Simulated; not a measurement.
# AlGaN2: 5 runs along one coordinate

System: AlGaN2 (Pm, 4 atoms in the cell).
Method: DFT r2SCAN, scalar-relativistic, plane waves, PAW, no spin polarisation.

The 5 runs differ only in the geometry, by a shift of atoms along one path in a fixed cell. The shift s is measured from run 3: Ga2 moves along the Cartesian direction (0.00, −1.00, 0.00). The structure derives from a Materials Project entry.

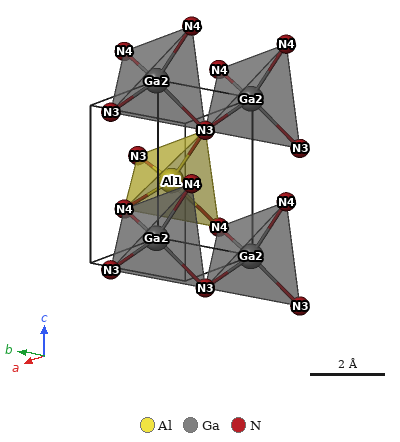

Figure 1. The structure of run 3 (polyhedral view of the cell of the calculation, set on other vectors, seen at an oblique angle; polyhedra are completed across the faces of the cell; atoms are numbered from 1 in the order of the input). An atom can appear more than once, as a periodic image.

**Input of run 3**
```yaml
crystal:
  lattice:
    - [3.1408770487, 0.0, 0.0]
    - [0.0, 3.1408770487, 0.0]
    - [0.0, 0.0, 4.42383794]
  atoms:
    - { symbol: Al, position: [0.5, 0.5, 0.5] }
    - { symbol: Ga, position: [0.0, 0.0238786806, 0.0] }
    - { symbol: "N", position: [0.5, 0.0, 0.73826481] }
    - { symbol: "N", position: [0.0, 0.5, 0.26173519] }
basis:
  ecutwfc: 500
kpoints:
  mp_grid: { grid: [8, 8, 6] }
hamiltonian:
  xc: r2scan
scf:
  occupations: { method: gaussian, width: 0.05 }
output:
  forces: true
  stress: true
  eigenvalues: true
```

Command:
```bash
dft run input.yaml --threads 1 --pin off --max-ram 2560MiB --backend cpu --events-out ev --progress --plain --runs-dir out
```

Lattice vectors (Å) and fractional positions of run 3:
```
   3.140877    0.000000    0.000000
   0.000000    3.140877    0.000000
   0.000000    0.000000    4.423838
Al  0.500000  0.500000  0.500000
Ga  0.000000  0.023879  0.000000
N   0.500000  0.000000  0.738265
N   0.000000  0.500000  0.261735
```

Run 4 differs from it as follows:
```diff
-    - { symbol: Ga, position: [0.0, 0.0238786806, 0.0] }
+    - { symbol: Ga, position: [0.0, 0.0119393403, 0.0] }
```

**Results, with one run withheld**

```csv
run,shift s of Ga2 (Å),"free energy per atom, from the lowest run given (meV)",pressure (GPa),gap on the mesh (eV),force along the path (eV/Å)
1,−0.1875,111.52,3.84,3.17,3.856
2,−0.1500,78.34,2.70,3.20,3.229
3,0.0000,0.00,−0.03,3.32,1.013
4,0.0375,?,?,?,?
5,0.2250,28.82,0.98,3.26,−2.073
```

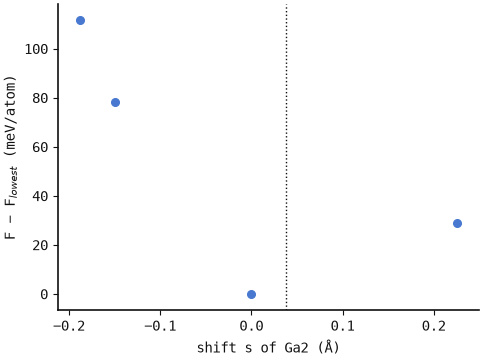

Figure 2. Free energy per atom of the runs given; the dotted line marks run 4.

What should run 4 give?

A quadratic polynomial in the coordinate, fitted to the 4 runs given, misses them by at most 0.62 meV per atom. With x = s + 0.0281, it reads F = 8.6231 − 363.45 x + 1751.9 x² (meV per atom). At run 4 it gives −7.68 meV per atom, and the run itself gives −7.10. The slope of the fit gives a force −dF/ds of 0.534 eV/Å along the path (summed over the atoms that move), and the printed forces give 0.503 eV/Å. The fit has its minimum at s = 0.0756 Å. The gap on the mesh lies between 3.17 eV (run 1) and 3.34 eV (run 4); run 4 has 3.34 eV. These are gaps of this functional on this mesh, which can miss the band edges; they aren't the measured gap.

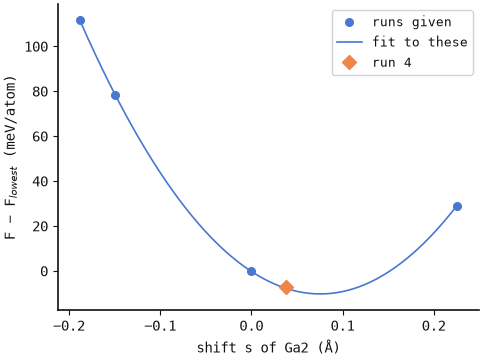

Figure 3. The fit and the withheld run.

**Output, shortened to warnings, some set-up lines, iterations and results (run 4)**
```
Basis set: ecut = 500 eV, 1093 PW (Γ), exchange–correlation on 96×96×144 points (64 copies of the dense FFT grid, shifted against one another)
Symmetry: 2 space group operations
k-points: 130 of 384 (time reversal used)
Initial density: superposition of atomic densities (neutral atoms: chi_scale 0, normalization atom), corrected by the library's trained network
[...]
SCF iter   1: F=—  HF=-5104.697192 eV  |F-HF|=—  |Δ(HF+E_count)|=         —  Δρ=9.78e-3  dr2=2.44e-2  dr2_τ=2.48e-1  ethr=1.77e-3  ⟨swp⟩=5.5  Hψ=11220  notcnv=0
SCF iter   2: F=—  HF=-5104.798290 eV  |F-HF|=—  |Δ(HF+E_count)|=   1.01e-1  Δρ=4.40e-3  dr2=4.73e-3  dr2_τ=1.83e-4  ethr=9.40e-5  ⟨swp⟩=2.2  Hψ=5494  notcnv=0
SCF iter   3: F=—  HF=-5104.798152 eV  |F-HF|=—  |Δ(HF+E_count)|=   1.38e-4  Δρ=2.68e-3  dr2=1.14e-3  dr2_τ=6.54e-5  ethr=1.82e-5  ⟨swp⟩=2.0  Hψ=4048  notcnv=0
SCF iter   4: F=—  HF=-5104.798149 eV  |F-HF|=—  |Δ(HF+E_count)|=   3.64e-6  Δρ=5.89e-4  dr2=1.68e-4  dr2_τ=4.97e-5  ethr=4.38e-6  ⟨swp⟩=2.0  Hψ=3646  notcnv=0
SCF iter   5: F=—  HF=-5104.798110 eV  |F-HF|=—  |Δ(HF+E_count)|=   3.91e-5  Δρ=1.32e-4  dr2=7.17e-6  dr2_τ=4.18e-7  ethr=6.48e-7  ⟨swp⟩=2.2  Hψ=3794  notcnv=0
SCF iter   6: F=—  HF=-5104.798109 eV  |F-HF|=—  |Δ(HF+E_count)|=   4.68e-7  Δρ=7.96e-5  dr2=2.89e-6  dr2_τ=1.73e-7  ethr=2.76e-8  ⟨swp⟩=2.0  Hψ=3824  notcnv=0
SCF iter   7: F=—  HF=-5104.798109 eV  |F-HF|=—  |Δ(HF+E_count)|=   2.97e-7  Δρ=4.25e-5  dr2=8.26e-7  dr2_τ=1.93e-8  ethr=1.11e-8  ⟨swp⟩=2.1  Hψ=2762  notcnv=0
SCF iter   8: F=-5104.798109 eV  HF=-5104.798109 eV  |F-HF|=5.53e-8  |Δ(HF+E_count)|=   1.32e-7  Δρ=1.47e-5  dr2=9.85e-8  dr2_τ=2.27e-9  ethr=3.85e-10  ⟨swp⟩=3.0  Hψ=8344  …
SCF 1 converged in 8 iterations: F = -5104.798109 eV  dr2 = 9.85e-8
SCF converged after 8 iterations
Free energy (F): -5104.798109 eV
Harris-Foulkes:  -5104.798109 eV  (|F-HF|=5.53e-8)
Internal energy: -5104.798109 eV  (E = F + TS)
E sigma→0 (E₀):  -5104.798109 eV
Fermi energy:    9.825256 eV
--- Per-component energies (eV) ---
  E_band       = -12.822699
  E_kinetic    = 407.411807
  E_local      = -2470.050230  (includes V_loc(G=0)·N_el)
  E_nonlocal   = 530.679991
  E_hartree    = 1121.649311
  E_xc         = -220.555373
  E_vxc        = -262.700331  (∫ρ·V_xc dr)
  E_paw        = -2739.683737  (= ΣΔE_a)
  E_vpaw       = -475.702953  (= ΣTr[D̂ρ^β])
  E_aug_tail   = -0.000013  (compensation charges beyond the density's cutoff)
  E_vtau       = 14.245863  (kinetic-family band-sum trace: ∫τ·v_τ [+ j·A + Jᵃ·Aᵃ] dr)
  E_ewald      = -1733.477558
  E_core_change = -0.772307  (= ΣΔE_core)
  E_smearing   = -0.000000  (= −TS)
  E_closure    = -0.000000  (closes the sum)
  Σ components = -5104.798109   (vs F -5104.798109, Δ=0.00e0)
--- Forces (eV/Å), atoms counted from 1 ---
  atom   1  Al     0.00000000     0.04849428    -0.00164025
  atom   2  Ga     0.00000000    -0.50331523    -0.03657412
  atom   3  N      0.00000000     0.07391005     0.09835814
  atom   4  N      0.00000000     0.38091306    -0.06013735
  max |Σ_I F_I| component: 6.42e-6 eV/Å
--- Stress (GPa, compression-positive) ---
       -0.398830       0.000000       0.000000
        0.000000      -0.231238       1.130028
        0.000000       1.130030      -0.227562
  P = ⅓ Tr σ = -0.2859 GPa (-2.859 kbar)
```

Run times: 5 timed runs behind this (r2SCAN single point; inputs of 4 atoms) took 40 to 45 s of wall time each (median 42 s), on one thread of Intel Xeon at 2.5 GHz (Skylake/Cascade Lake). The hosts were shared, and the program was a development build.
